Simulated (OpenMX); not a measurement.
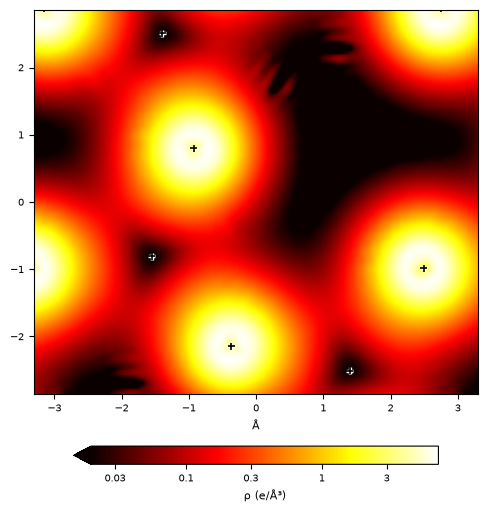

The valence electron density on a plane through atoms (crosses mark nuclei in the plane).

Level of theory: OpenMX, Kohn-Sham DFT of a periodic cell, PBE, OpenMX 2013 PBE set.

Candidates:
A. Bi, a = 3.30 Å, b = 3.30 Å, c = 23.80 Å, α = 90.00°, β = 90.00°, γ = 120.00°. 
B. Al$_{2}$O$_{3}$, a = 5.15 Å, b = 5.28 Å, c = 5.28 Å, α = 65.83°, β = 69.08°, γ = 69.08°. Space group P1; a structure from a database of computed crystals, not necessarily the ambient phase; changed on purpose from its base cell (atoms moved at random by about 0.05 A); not relaxed (largest force 1.5 eV/Å).
C. ZrH$_{2}$, a = 5.90 Å, b = 3.41 Å, c = 3.41 Å, α = 90.00°, β = 125.26°, γ = 90.00°. Space group P1; a structure from a database of computed crystals, not necessarily the ambient phase; changed on purpose from its base cell (atoms moved at random by about 0.05 A); not relaxed (largest force 0.3 eV/Å).

Question: Which system is this?

Answer: Candidate B: Al$_{2}$O$_{3}$ on the (111) plane of the conventional cell, which holds Al and O. Al–O (1.72 Å): the density is about 0.77 e/Å³ at the midpoint. Al–O (1.78 Å): ρ at the midpoint is about 0.7 e/Å³.

Wall-clock times: PBE band structure, 88 s; PBE single point (2 runs, 3 to 10 atoms), 73 s to 6.8 min each. They ran on one thread of Arm Neoverse V1 or Arm Neoverse V2. Launch command of the longest: `openmx Al2O3.dat -nt 1 > Al2O3.std`. The times give a sense of scale, and aren't a controlled comparison. The hosts were shared with other jobs, which can slow a run.
